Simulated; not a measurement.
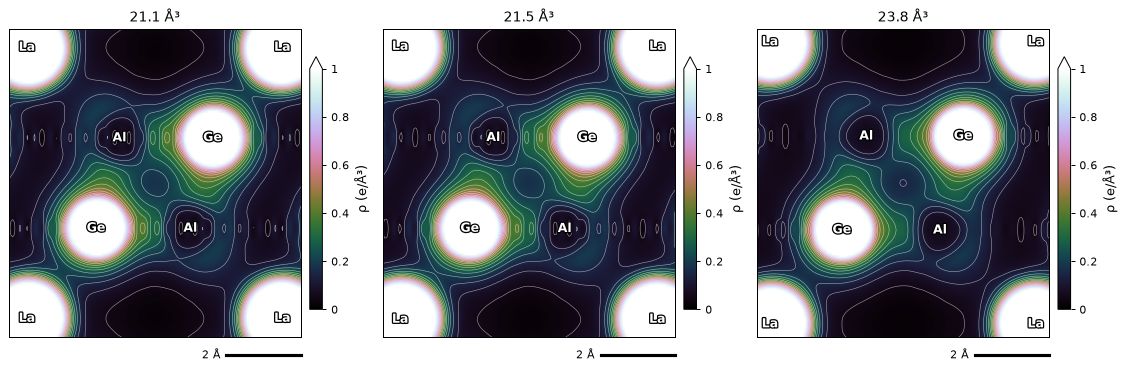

LaAl2Ge2. The valence charge density (pseudo) of cells scaled evenly to different volumes (given per atom above each panel), on the (110) plane of each (indices in the axes of the cell below), at one length scale and on one colour scale.

The calculation used Kohn-Sham DFT of a periodic cell, PBE, built-in PAW.

In a PAW calculation such maps are meaningful between the atoms, not at the nuclei.

The largest cell:

```xyz
5
Lattice="4.3813 0.0000 0.0000 -2.1906 3.7943 0.0000 0.0000 0.0000 7.1505" Properties=species:S:1:pos:R:3 pbc="T T T"
La    0.0000    0.0000    0.0000
Ge    2.1907    1.2648    5.2062
Ge    0.0000    2.5295    1.9444
Al    2.1907    1.2648    2.5835
Al    0.0000    2.5295    4.5671
```

| volume (Å³/atom) | Al–Ge contact in the plane (Å) | ρ at its midpoint (e/Å³) | pressure (GPa) | 
| --- | --- | --- | --- |
| 21.08 | 2.507 | 0.381 | 6.5 | 
| 21.53 | 2.524 | 0.371 | 4.6 | 
| 22.88 | 2.576 | ? | ? | 
| 23.77 | 2.609 | 0.330 | −2.6 | 

What values belong in the row with question marks?

Answer. Over the known rows ln ρ falls by 1.40 per Å of Al–Ge distance (a least-squares line), which gives 0.346 e/Å³ at 2.576 Å; the calculation gives 0.345 e/Å³. For the pressure, a straight line in volume between the neighbouring rows gives 0.3 GPa; the calculation gives −0.2, lower because pressure rises ever faster on compression.

Timing: 4 timed runs behind this (PBE single point; inputs of 5 atoms) took 3.5 to 4.1 s of wall time each, on 2 threads of Arm Neoverse V1. Launch command: `dft run input.yaml --threads 2 --pin off --max-ram 5120MiB --backend cpu --events-out ev --progress --plain --runs-dir out`. The hosts were shared with other jobs. The program was a development build.
